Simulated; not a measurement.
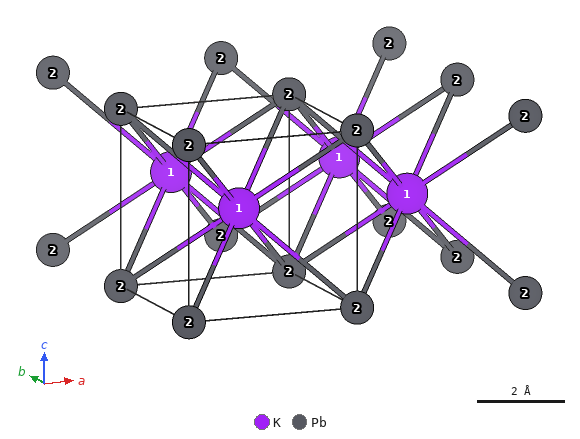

This is the input geometry for a relaxation of crystalline KPb (set up in Pm-3m). The picture is a ball-and-stick view of the cell of the calculation, repeated 2 × 2 × 1 with one cell outlined, seen slightly off an axis.

Case: Li replaced by K, relaxed.

Level of theory: DFT PBE, scalar-relativistic, plane waves, PAW.

The input:
```yaml
crystal:
  lattice:
    - [4.2010476526, 0.0, 0.0]
    - [0.0, 4.2010476526, 0.0]
    - [0.0, 0.0, 4.2010476526]
  atoms:
    - { symbol: K, position: [0.5, 0.5, 0.5] }
    - { symbol: Pb, position: [0.0, 0.0, 0.0] }
basis:
  ecutwfc: 420
kpoints:
  mp_grid: { grid: [8, 8, 8] }
hamiltonian:
  xc: pbe
scf:
  occupations: { method: gaussian, width: 0.1 }
output:
  forces: true
  stress: true
  eigenvalues: true
  write_density: true
  write_potential: true
  elf: true
  volumetric_format: npy
relax:
  adjacent_minimum: "off"
  f_tol: 0.025
  max_steps: 70
  cell: { stress_tol: 0.12 }
```

Launched with:
```bash
dft run input.yaml --threads 2 --pin off --max-ram 5120MiB --backend cpu --events-out ev --progress --plain --runs-dir out
```

Question: What does the optimiser find from here?

Answer: No atom moves by more than 0.005 Å relative to the cell. Cell: a = b = c 4.201 → 4.236 Å (+0.8 %). Volume +2.5 %. Near-neighbour distances that change, for instance: K1–Pb2 3.638 → 3.669 Å. The space group stays Pm-3m (No. 221). After 2 accepted moves (3 points after the start) the energy has fallen by 1.2 meV per atom. All forces vanish by symmetry, so only the cell relaxes. Pressure: 0.41 GPa at the start and 0.01 GPa at the end. The SCF was repeated once at an unchanged geometry on a basis and grid sized afresh for the cell, which shifted the energy by 0.1 meV per atom at most. The run took 4.7 s on 2 threads of Arm Neoverse V2, with other jobs on the host, peak memory 0.39 GiB.

The end point in the same view:

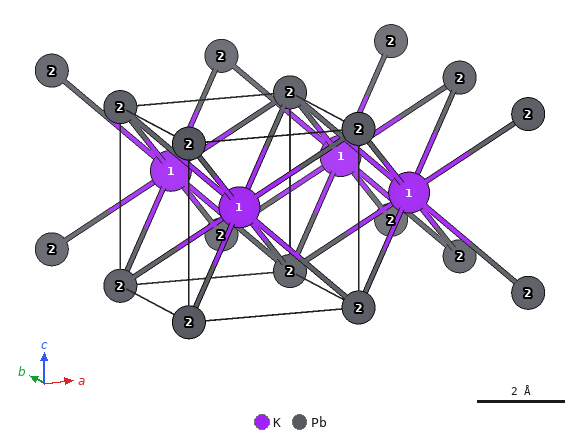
